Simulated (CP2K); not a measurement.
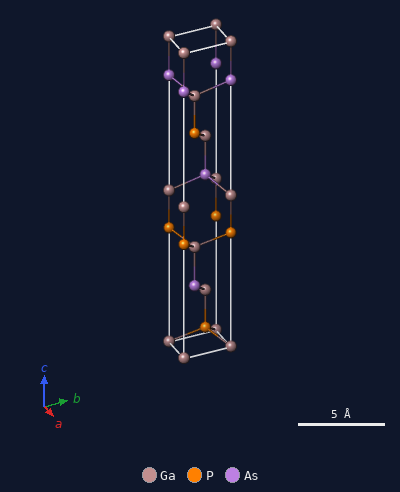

Figure 1. The structure as given in the input (ball-and-stick view of the cell 3 times as large as that of the calculation, set on its symmetry axes, seen slightly off an axis).

# Single-point calculation, with input and output: Ga2AsP

The run: single-point calculation of Ga2AsP (4 atoms in the cell). Method and program: DFT, PBE, Gaussian and plane waves, basis DZVP-MOLOPT-SR-GTH, GTH potentials (CP2K 2026.2).

The structure derives from a Materials Project entry. The geometry comes from this level: r2SCAN (a point of a series of volumes). It belongs to a series of runs on one base structure; here: volume -12%.

### The input
```
&GLOBAL
 PROJECT run
 RUN_TYPE ENERGY_FORCE
 PRINT_LEVEL LOW
&END GLOBAL
&FORCE_EVAL
 METHOD QS
 STRESS_TENSOR ANALYTICAL
 &DFT
  BASIS_SET_FILE_NAME BASIS_MOLOPT
  POTENTIAL_FILE_NAME GTH_POTENTIALS
  &QS
   EXTRAPOLATION USE_GUESS
  &END QS
  &MGRID
   CUTOFF 500
   REL_CUTOFF 50
  &END MGRID
  &XC
   &XC_FUNCTIONAL PBE
   &END XC_FUNCTIONAL
  &END XC
  &KPOINTS
   SCHEME MONKHORST-PACK 5 5 5
   SYMMETRY F
   FULL_GRID F
  &END KPOINTS
  &SCF
   ADDED_MOS 10
   EPS_SCF 1e-6
   MAX_SCF 80
   &DIAGONALIZATION
   &END DIAGONALIZATION
   &MIXING
    METHOD BROYDEN_MIXING
    ALPHA 0.3
   &END MIXING
   &SMEAR
    METHOD FERMI_DIRAC
    ELECTRONIC_TEMPERATURE [K] 232
   &END SMEAR
   &PRINT
    &ITERATION_INFO
    &END ITERATION_INFO
   &END PRINT
  &END SCF
 &END DFT
 &SUBSYS
  &CELL
   A 6.52505021 0.00000000 0.00000000
   B 5.43830657 3.60570408 0.00000000
   C 5.43830657 1.63908212 3.21162135
  &END CELL
  &COORD
   SCALED
   Ga 0.99761051 0.99761051 0.99761051
   Ga 0.50246257 0.50246257 0.50246257
   P 0.62505067 0.62505067 0.62505067
   As 0.12487624 0.12487624 0.12487624
  &END COORD
  &KIND Ga
   BASIS_SET DZVP-MOLOPT-SR-GTH
   POTENTIAL GTH-PBE
  &END KIND
  &KIND P
   BASIS_SET DZVP-MOLOPT-SR-GTH
   POTENTIAL GTH-PBE
  &END KIND
  &KIND As
   BASIS_SET DZVP-MOLOPT-SR-GTH
   POTENTIAL GTH-PBE
  &END KIND
 &END SUBSYS
 &PRINT
  &STRESS_TENSOR
  &END STRESS_TENSOR
  &FORCES
  &END FORCES
 &END PRINT
&END FORCE_EVAL
```

Machine: 2 threads of Arm Neoverse V1, 24 GiB of memory available, shared host.

Launched with:
```bash
cp2k.psmp -i run.inp
```

### Output
```
amkrcl

 CP2K| version string:                                       CP2K version 2026.2
 CP2K|            -lib tblite libvori libbqb
 CP2K| Input file name                                                   run.inp

 GLOBAL| Force Environment number                                              1
 GLOBAL| Cholesky decomposition library                                ScaLAPACK
 GLOBAL| Direct generalized diagonalization requested                          F
 GLOBAL| Matrix multiplication library                                 ScaLAPACK

 GENERATE|  Preliminary Number of Bonds generated:                             0
 GENERATE|  Achieved consistency in connectivity generation.

 *******************************************************************************
 *******************************************************************************
 **                                                                           **
 **     #####                         ##              ##                      **
 **    ##   ##            ##          ##              ##                      **
 **   ##     ##                       ##            ######                    **
 **   ##     ##  ##   ##  ##   #####  ##  ##   ####   ##    #####    #####    **
 **   ##     ##  ##   ##  ##  ##      ## ##   ##      ##   ##   ##  ##   ##   **
 **   ##  ## ##  ##   ##  ##  ##      ####     ###    ##   ######   ######    **
 **    ##  ###   ##   ##  ##  ##      ## ##      ##   ##   ##       ##        **
 **     #######   #####   ##   #####  ##  ##  ####    ##    #####   ##        **
 **           ##                                                    ##        **
 **                                                                           **
 **                                                ... make the atoms dance   **
 **                                                                           **
 **                      J. Chem. Phys. 152, 194103 (2020)                    **
 **                                                                           **
 *******************************************************************************

 TOTAL NUMBERS AND MAXIMUM NUMBERS

  Total number of            - Atomic kinds:                                   3
                             - Atoms:                                          4
                             - Shell sets:                                     4
                             - Shells:                                        24
                             - Primitive Cartesian functions:                 20
                             - Cartesian basis functions:                     88
                             - Spherical basis functions:                     76

  Maximum angular momentum of- Orbital basis functions:                        3
                             - Local part of the GTH pseudopotential:          0
                             - Non-local part of the GTH pseudopotential:      4

 SCF PARAMETERS         Density guess:                                    ATOMIC
                        --------------------------------------------------------
                        max_scf:                                              80
                        max_scf_history:                                       0
                        max_diis:                                              4
                        --------------------------------------------------------
                        eps_scf:                                        1.00E-06
                        eps_scf_history:                                0.00E+00
                        eps_diis:                                       1.00E-01
                        eps_eigval:                                     1.00E-05
                        --------------------------------------------------------
                        level_shift [a.u.]:                             0.000000
                        added MOs                                        10    0
                        --------------------------------------------------------
                        Mixing method:                            BROYDEN_MIXING
                                                charge density mixing in g-space
                        --------------------------------------------------------
                        Smear method:                                FERMI_DIRAC
                        Electronic temperature [K]:                        232.0
                        Electronic temperature [a.u.]:                  7.35E-04
                        Accuracy threshold:                             1.00E-10
                        --------------------------------------------------------
                        No outer SCF

 Extrapolation method: initial_guess

 Number of electrons:                                                         36
 Number of occupied orbitals:                                                 18
 Number of molecular orbitals:                                                28

 Number of orbital functions:                                                 76
 Number of independent orbital functions:                                     76

 SCF WAVEFUNCTION OPTIMIZATION

  ------------------------------------------------------------------------------
     1 NoMix/Diag. 0.30E+00    1.8     1.41358122      -162.4787347888 -1.62E+02
     2 Broy./Diag. 0.30E+00    2.8     0.09382149      -162.0274872124  4.51E-01
     3 Broy./Diag. 0.30E+00    2.8     0.09623098      -162.0446193078 -1.71E-02
     4 Broy./Diag. 0.30E+00    2.8     0.01689288      -162.0905291070 -4.59E-02
     5 Broy./Diag. 0.30E+00    2.8     0.00316931      -162.1276267912 -3.71E-02
     6 Broy./Diag. 0.30E+00    2.8     0.00147675      -162.1135936483  1.40E-02
     7 Broy./Diag. 0.30E+00    2.8     0.00021451      -162.1063876762  7.21E-03
     8 Broy./Diag. 0.30E+00    2.8     0.00012712      -162.1062904530  9.72E-05
     9 Broy./Diag. 0.30E+00    2.8     0.00005274      -162.1066312333 -3.41E-04
    10 Broy./Diag. 0.30E+00    2.8     0.00001055      -162.1067873854 -1.56E-04
    11 Broy./Diag. 0.30E+00    2.8     0.00000672      -162.1068205302 -3.31E-05
    12 Broy./Diag. 0.30E+00    2.8     0.00000491      -162.1068471460 -2.66E-05
    13 Broy./Diag. 0.30E+00    2.8     0.00000136      -162.1068559984 -8.85E-06
    14 Broy./Diag. 0.30E+00    2.8     0.00000029      -162.1068520252  3.97E-06

  *** SCF run converged in    14 steps ***

  Electronic density on regular grids:        -35.9999999281        0.0000000719
  Core density on regular grids:               35.9999999961       -0.0000000039
  Total charge density on r-space grids:        0.0000000680
  Total charge density g-space grids:           0.0000000680

  Overlap energy of the core charge distribution:               0.00000004584901
  Self energy of the core charge distribution:               -224.55094554967457
  Core Hamiltonian energy:                                     65.47288867025047
  Hartree energy:                                              20.81726052301212
  Exchange-correlation energy:                                -23.84605571467455
  Electronic entropic energy:                                  -0.00000000000000
  Fermi energy:                                                 0.23926285587406

  Total energy:                                              -162.10685202523752
  Total energy (extrapolated to T->0):                       -162.10685202523752

 ENERGY| Total FORCE_EVAL ( QS ) energy [hartree]           -162.106849431774748

 FORCES| Atomic forces [hartree/bohr]
 FORCES|   Atom     x               y               z               |f|
 FORCES|      1 -1.56088520E-03 -4.70445276E-04 -2.88065837E-04   1.65549488E-03
 FORCES|      2  1.10299436E-03  3.32428144E-04  2.03567448E-04   1.16984817E-03
 FORCES|      3  2.45166169E-03  7.38926677E-04  4.52463944E-04   2.60026562E-03
 FORCES|      4 -2.56557265E-03 -7.73248137E-04 -4.73496324E-04   2.72107965E-03
 FORCES| Sum    -5.71801796E-04 -1.72338592E-04 -1.05530769E-04
 FORCES| Total atomic force                                       6.06460739E-04

 STRESS| Analytical stress tensor [bar]
 STRESS|                        x                   y                   z
 STRESS|      x        1.82905843915E+05   1.62523668599E+03   9.95180570217E+02
 STRESS|      y        1.62523668599E+03   1.78003195687E+05   2.99924297443E+02
 STRESS|      z        9.95180570217E+02   2.99924297443E+02   1.77696959979E+05
 STRESS| 1/3 Trace                                             1.79535333194E+05
 STRESS| Determinant                                           5.78476533513E+15

 STRESS| Eigenvectors and eigenvalues of the analytical stress tensor [bar]
 STRESS|                        1                   2                   3
 STRESS| Eigenvalues   1.77513300690E+05   1.77513368466E+05   1.83579330425E+05
 STRESS|      x          -0.216004402285     -0.253709940150      0.942853840456
 STRESS|      y           0.123642712308      0.950769255990      0.284165975368
 STRESS|      z           0.968532177001     -0.177958107803      0.174000959712
```

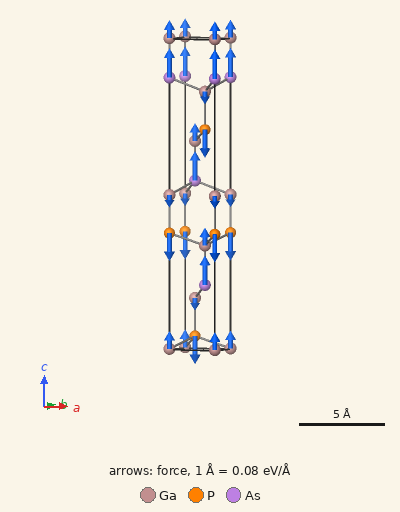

Figure 2. Forces on the atoms as blue arrows (ball-and-stick view of the cell 3 times as large as that of the calculation, set on its symmetry axes, seen at an oblique angle). The largest act on As4 (0.14 eV/Å); P3 (0.13 eV/Å); Ga1 (0.09 eV/Å); Ga2 (0.06 eV/Å). Atoms are counted from 1 in the order of the input and aren't labelled in the picture. The geometry is not a stationary point of this energy.

### Key numbers

| quantity | value |
| --- | --- |
| outcome | converged |
| space group (tolerance 0.01 Å) | R3m (160) |
| free energy | −4411.1521 eV |
| pressure | 17.95 GPa |
| largest force (length of the vector) | 0.140 eV/Å |
| wall time | 45 s (CPU time 83 s) |
| peak memory | 0.64 GiB |

### Notes

The cell is under a pressure of 18.0 GPa at this level, so it is not at its volume of zero pressure.
